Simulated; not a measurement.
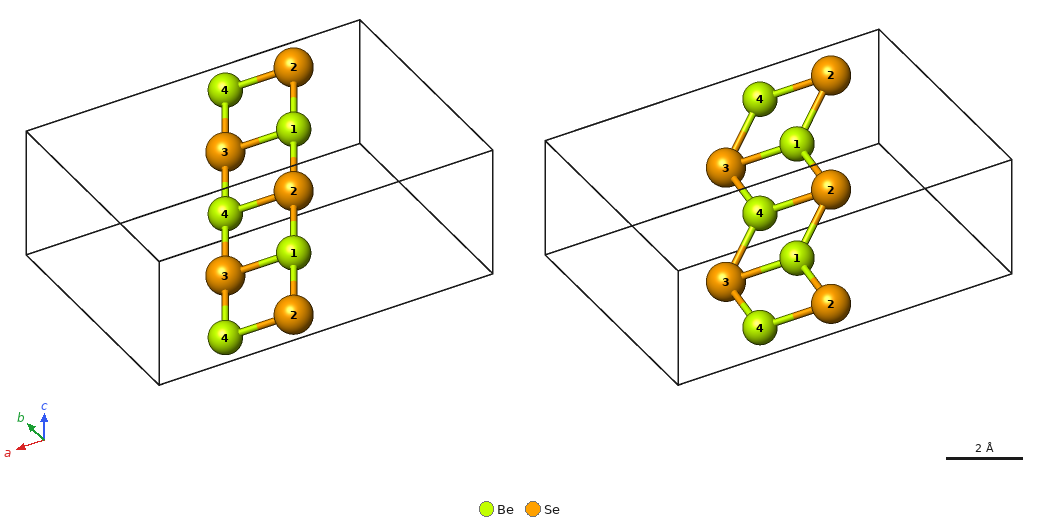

Two geometries of a wire of composition BeSe, drawn at one scale. One is the start of a relaxation, the other its converged end. Style: ball-and-stick. Shown: the cell of the calculation, with the vacuum cut short, from a free direction.

Computed with DFT PBEsol, scalar-relativistic, plane waves, PAW. Settings: plane-wave cutoff 420 eV; k-point mesh 1 × 1 × 16; occupations gaussian; smearing width 0.05 eV; collinear spin; cell relaxed at fixed a, b, alpha, beta, gamma; force threshold 0.01 eV/Å; at most 45 steps.

Which geometry has the lower energy?

Answer. The right one is the relaxed one. Case: ladder chain of atoms. The largest moves relative to the layer's centre, 0.57 Å, are those of Se2 and Se3. Largest moves by element: Se 0.57 Å, Be 0.48 Å. Along the periodic axis the drawn cell goes c 3.997 → 3.691 Å (−7.6 %). Some distances before and after: Se2–Se3 2.898 → 3.719 Å, Be1–Se2 1.998 → 2.122 Å, Be1–Se3 2.098 → 2.183 Å. Bond angles that change, for instance: Be4–Se3–Be4 180.0° → 120.9°, Se2–Be1–Se2 180.0° → 120.9°, Be1–Se3–Be4 90.0° → 60.5°. Over 7 accepted moves (8 points after the start) the energy falls by 2.281 eV per cell of the calculation. The largest force component goes from 2.4 to 0.0063 eV/Å. The SCF was repeated once at an unchanged geometry on a basis and grid sized afresh for the cell, which shifted the energy by 0.4 meV per cell of the calculation at most. The program noted that the starting moments weren't kept. Cost: 45 s on 2 threads of AMD EPYC 9R14 (Zen 4), with other jobs on the host, peak memory 0.75 GiB.
